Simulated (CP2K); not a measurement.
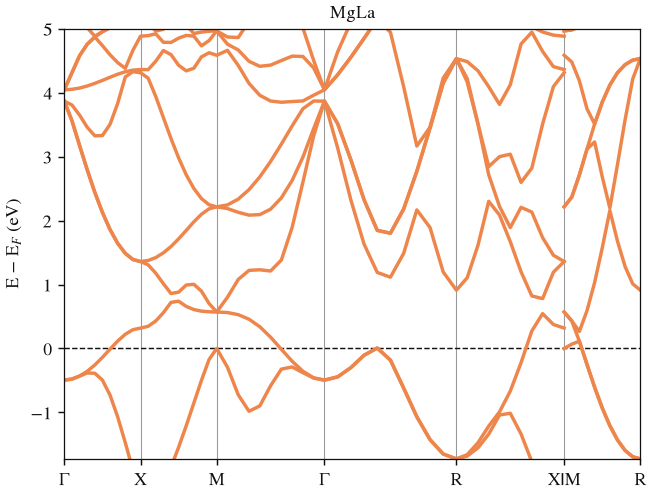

Band structure of CsCl-type MgLa, space group Pm-3m (No. 221), 2 atoms in the cell (cubic a = 3.965 Å). Method: r2SCAN, POTENTIAL_UZH La GTH-SCAN-q11, Mg GTH-SCAN-q10; TZVP-MOLOPT-SR-GTH, TZVP-MOLOPT-SCAN-GTH basis, no spin polarisation, no spin-orbit coupling, 7×7×7 k mesh, Fermi-Dirac smearing of 0.05 eV (CP2K 2026.2). Energies are counted from the Fermi level.

A metal: bands cross the Fermi level along this path. At Γ the nearest levels lie 0.49 eV below and 3.87 eV above the Fermi level.

The basis of atomic orbitals isn't converged, which shifts gaps and empty levels. Spin-orbit coupling is left out, which matters for La. Bands are joined in order of energy, so crossings between the computed points show as kinks or gaps.

Timing: the r2SCAN band structure behind this (2 atoms in its input) took 2.8 min of wall time on one thread of Arm Neoverse V2. The command was `OMP_NUM_THREADS=1 cp2k.psmp -i lamg_bands.inp -o lamg_bands.out`. The host was shared with other jobs, which can slow a run.
